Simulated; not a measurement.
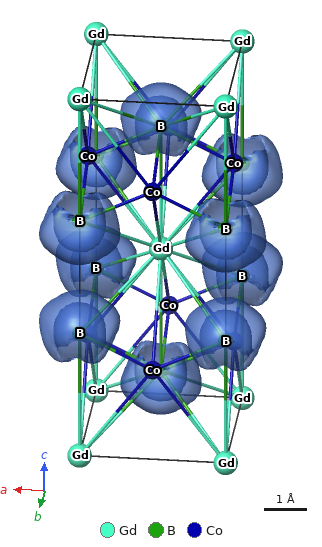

Figure. GdCo2B2. Isosurface of the electron localisation function at 0.65 (blue), seen at an oblique angle. Only the valence region is drawn (cores and ρ < 0.01 e/Å³ removed). Sticks mark near contacts.

Space group I4/mmm; spin-polarised.

Computed with an electronic-structure code, DFT, PAW plane waves, r2SCAN.

Core electrons are frozen (PAW), and the valence fields are smoothed inside the atomic spheres.

```xyz
10
Lattice="3.5379 0.0000 -0.0001 0.0000 3.5379 -0.0001 -0.0003 -0.0002 9.5795" Properties=species:S:1:pos:R:3 pbc="T T T"
Gd    0.0000    0.0000    0.0000
Gd    1.7688    1.7689    4.7897
B    -0.0001    0.0001    3.2796
B     1.7688    1.7689    8.0693
B     3.5377   -0.0001    6.2997
B     1.7689    1.7690    1.5099
Co   -0.0001    1.7690    2.3948
Co    1.7688   -0.0001    7.1846
Co    1.7689    0.0001    2.3948
Co   -0.0002    1.7689    7.1846
```

Describe the localisation domains.

The surface consists of four regions wrapped around B (the valence shell of each), counted in one cell of 10 atoms. Regions shared between cells count once. Along the contacts the grid gives the following. Co–B (1.98 Å): the ELF peaks at about 0.65 in the valence shell of B, 0.7 Å from its nucleus, and is about 0.35 at the midpoint. Gd–B (2.92 Å): the ELF peaks at about 0.70 in the valence shell of B, 0.8 Å from its nucleus, and drops to about 0.10 between the two atoms.

How are the moments arranged in this solution?

Parallel moments, as they must be, since the calculation's own cell holds one magnetic site; site moments Gd: +7.1 μB (×2) in one cell of 10 atoms, with smaller moments on Co (up to −0.05 μB).

The run behind this (5 atoms in its input) took 15 min of wall time on 2 threads of Intel Xeon Platinum 8488C (Sapphire Rapids), with a peak memory of 1.2 GiB. The command was `dft run input.yaml --threads 2 --pin off --max-ram 4096MiB --backend cpu --events-out ev --progress --plain --runs-dir out`. The host was shared with other jobs. The program was a development build.
